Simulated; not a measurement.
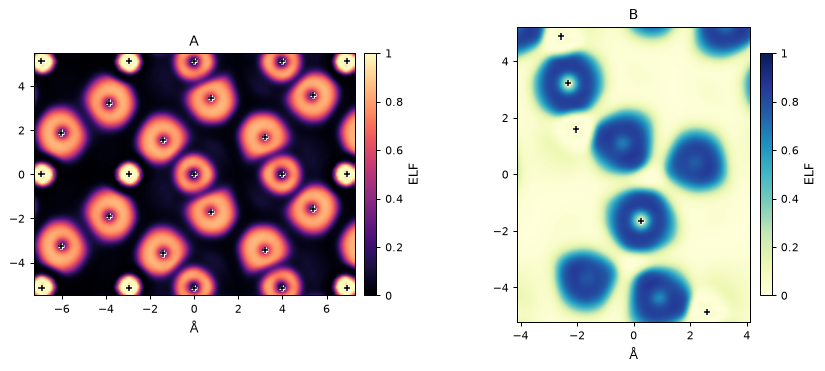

The electron localisation function of 2 systems, each on a plane through atoms (crosses mark nuclei in the plane).

Theory: DFT LDA, scalar-relativistic, plane waves, PAW.

System 1: LiNbO$_{3}$, the (11̄0) plane of the standardised cell. Space group P-1; changed on purpose from its base cell (all atoms moved at random, sigma 0.25 A a component, cell strained at random, sigma 0.1; relaxed back).

```
Li Nb O
1.0
     5.14588   -0.00175    0.00524
    -2.57422    4.45708   -0.00589
     0.01052   -0.00848   13.84760
Li Nb O
6 6 18
Direct
  0.33333 0.66667 0.02319
  0.00000 0.00000 0.35652
  0.66667 0.33333 0.68985
  0.33325 0.66743 0.30930
  0.99992 0.00076 0.64263
  0.66658 0.33409 0.97597
  0.99989 0.00029 0.14366
  0.66655 0.33362 0.47699
  0.33322 0.66696 0.81032
  0.66669 0.33380 0.18883
  0.33336 0.66714 0.52216
  0.00003 0.00047 0.85550
  0.31443 0.02612 0.24516
  0.98110 0.35945 0.57849
  0.64777 0.69278 0.91182
  0.97441 0.28998 0.24514
  0.64108 0.62331 0.57847
  0.30774 0.95665 0.91180
  0.71075 0.68599 0.24521
  0.37742 0.01933 0.57854
  0.04409 0.35266 0.91188
  0.35215 0.30798 0.08733
  0.01881 0.64131 0.42066
  0.68548 0.97464 0.75400
  0.69217 0.04411 0.08735
  0.35884 0.37745 0.42069
  0.02550 0.71078 0.75402
  0.95583 0.64810 0.08728
  0.62250 0.98143 0.42061
  0.28916 0.31477 0.75395
```

System 2: Al$_{2}$O$_{3}$, the (111) plane of the conventional cell. Space group P2₁/c; a structure from a database of computed crystals, not necessarily the ambient phase.

```
Al O
1.0
     0.00000    0.00000    2.97459
     0.00000    9.57312    0.00000
    -4.59259    0.00000   -2.97459
Al O
4 6
Direct
  0.07604 0.33100 0.58612
  0.92396 0.66900 0.41388
  0.07604 0.16900 0.08612
  0.92396 0.83100 0.91388
  0.75852 0.22269 0.26844
  0.00000 0.00000 0.00000
  0.24148 0.72269 0.23156
  0.75852 0.27731 0.76844
  0.24148 0.77731 0.73156
  0.00000 0.50000 0.50000
```

Match each panel to its system.

Panel A is system 1, LiNbO$_{3}$: the plane holds Li, Nb and O. Nb–O (1.88 Å): the ELF peaks at about 0.80 in the valence shell of O, 0.5 Å from its nucleus, and drops to about 0.30 between the two atoms: no localised pair shows between them. Panel B is system 2, Al$_{2}$O$_{3}$: the plane holds Al and O. Al–O (1.67 Å): the ELF peaks at about 0.85 in the valence shell of O, 0.7 Å from its nucleus, and is about 0.80 at the midpoint.

Wall time of the runs with 10 atoms in the input: LDA single point, 13 s on 2 threads of Intel Xeon Platinum 8488C (Sapphire Rapids); LDA cell relaxation, 3 min on 2 threads of AMD EPYC 9R45 (Zen 5). Launch command: `dft run input.yaml --threads 2 --pin off --max-ram 5120MiB --backend cpu --events-out ev --progress --plain --runs-dir out`. Each time covers all that its run computed. The hosts were shared, so the times are rough. The program was a development build.
